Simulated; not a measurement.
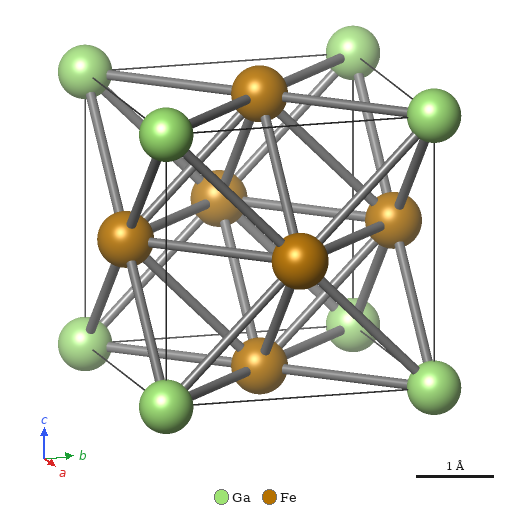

Ball-and-stick representation of a periodic structure, projected slightly off an axis. Lines trace the edges of the simulation cell.

```
CELL_PARAMETERS angstrom
3.65527 0.00000 0.00000
0.00000 3.65527 0.00000
0.00000 0.00000 3.65527
ATOMIC_POSITIONS crystal
Ga 0.00000 0.00000 0.00000
Fe 0.00000 0.50000 0.50000
Fe 0.50000 0.00000 0.50000
Fe 0.50000 0.50000 0.00000
```

Method used: unnamed code, DFT PBE, scalar-relativistic, plane waves, PAW. It ran with cutoff 420 eV, a 12×12×12 sampling of the Brillouin zone, Gaussian smearing of 0.1 eV, collinear spins. The state is ferromagnetic.

Question: What net charge does each kind of atom have (Bader)?

Answer: Ga -0.03 e; Fe +0.01 e. Little charge moves, as in a metallic or covalent solid.

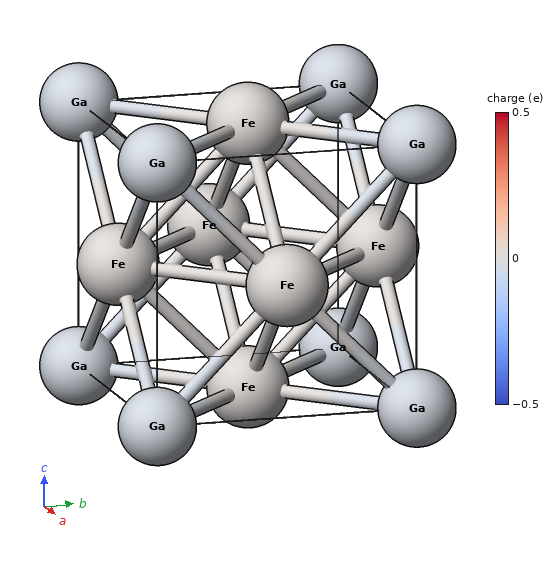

The atoms coloured by those charges.

The initial geometry was a structure as deposited in the Crystallography Open Database. Earlier steps of the study may have refined or changed the cell and positions. The program was used for an electronic-structure calculation on it.

Run time: the run behind this (4 atoms in its input, 2 SCF iterations) took 63 s on one thread of Arm Neoverse V2, with a peak memory of 0.52 GiB. Command: `dft run input.yaml --threads 1 --pin off --max-ram 2560MiB --backend cpu --events-out ev --progress --plain --runs-dir out`. The host was shared, so the time is rough. The program was a development build.
